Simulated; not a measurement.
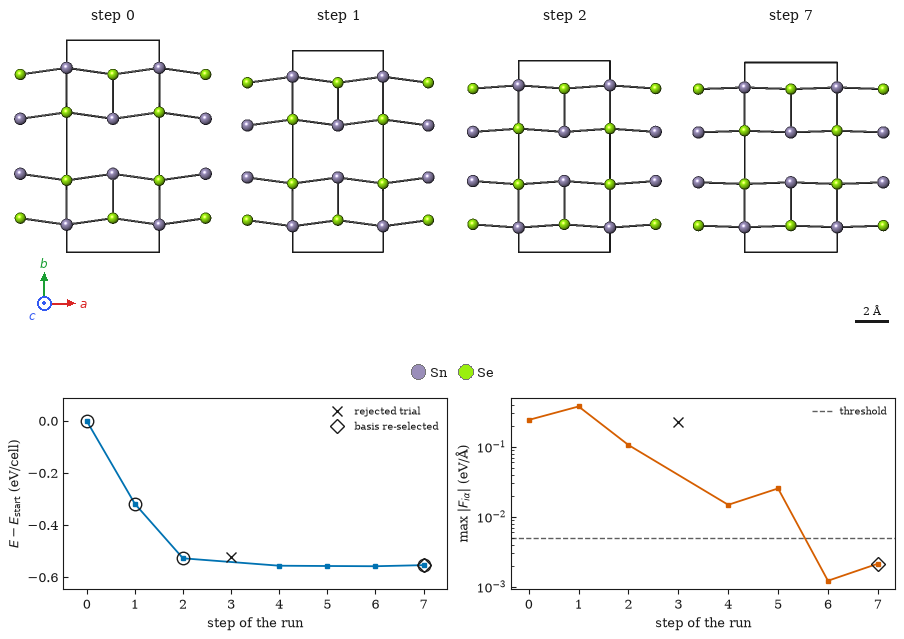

Frames of a relaxation of crystalline SnSe (set up in Pmmn), marked on the history of the run. Style: ball-and-stick. Shown: the cell of the calculation, along the c axis.

Level of theory: DFT LDA, scalar-relativistic, plane waves, PAW. Set-up: plane-wave cutoff 420 eV; k-point mesh 6 × 4 × 12; occupations gaussian; smearing width 0.1 eV; no spin polarisation; cell and atoms relaxed; force threshold 0.005 eV/Å; at most 80 steps.

**Describe the path.**

The largest moves relative to the cell, 0.26 Å, are those of Sn and Se atoms. Largest moves by element: Se 0.26 Å, Sn 0.26 Å. The volume changes by −12.8 %, with a 5.744 → 5.732 Å (−0.2 %), b 13.133 → 11.761 Å (−10.4 %), c 3.046 → 2.974 Å (−2.4 %). Some distances before and after: Se–Se 4.224 → 3.301 Å, Se–Sn 2.774 → 2.684 Å, Se–Sn 2.906 → 2.868 Å. Bond angles that change, for instance: Se–Sn–Se 162.5° → 175.8°, Sn–Se–Sn 162.5° → 175.8°, Sn–Se–Sn 98.4° → 92.1°. The space group (tolerance 0.01 Å) goes from Pmmn (No. 59) to Cmmm (No. 65). Over 5 accepted moves (7 points after the start) the energy falls by 0.553 eV per cell of the calculation. The largest force component goes from 0.24 to 0.0021 eV/Å. The pressure goes from −3.80 to −0.02 GPa. The line search rejected the trial step at point 3 of the run, counted from 0. At 1 point the geometry stayed and the basis and grid were re-selected for the new cell (energy shift of 4.2 meV per cell of the calculation at most each time). Energy changes below include the shifts from bases selected anew. From step 0 to 1: Sn atoms move most (0.04 Å), volume −9.4 %, energy −0.318 eV per cell of the calculation. From step 1 to 2: Se atoms move most (0.18 Å), volume −4.1 %, energy −0.209 eV per cell of the calculation. From step 2 to 7: Sn atoms move most (0.08 Å), volume +0.4 %, energy −26.3 meV per cell of the calculation.

```tsv
step	E − E(0), meV/atom	largest force component, eV/Å	pressure, GPa	volume, Å³/atom	note
0	0.00	0.2418	-3.80	28.721	
1	-39.72	0.3766	0.65	26.008	
2	-65.86	0.1059	0.64	24.953	
3	-65.14	0.2238	-0.17	24.979	rejected
4	-69.41	0.0148	0.02	25.089	
5	-69.55	0.0254	0.11	25.008	
6	-69.66	0.0012	-0.01	25.055	
7	-69.14	0.0021	-0.02	25.055	same geometry, new basis
```

Limits of the set-up: without a dispersion correction the spacing of layers or molecules that only dispersion holds together is unreliable.

Time and hardware: a run of the LDA cell relaxation behind this (8 atoms in its input) took 8.5 min on 2 threads of Arm Neoverse V1, with a peak memory of 1.2 GiB. Command: `dft run input.yaml --threads 2 --pin off --max-ram 5120MiB --backend cpu --events-out ev --progress --plain --runs-dir out`. The host was shared, and the program was a development build.
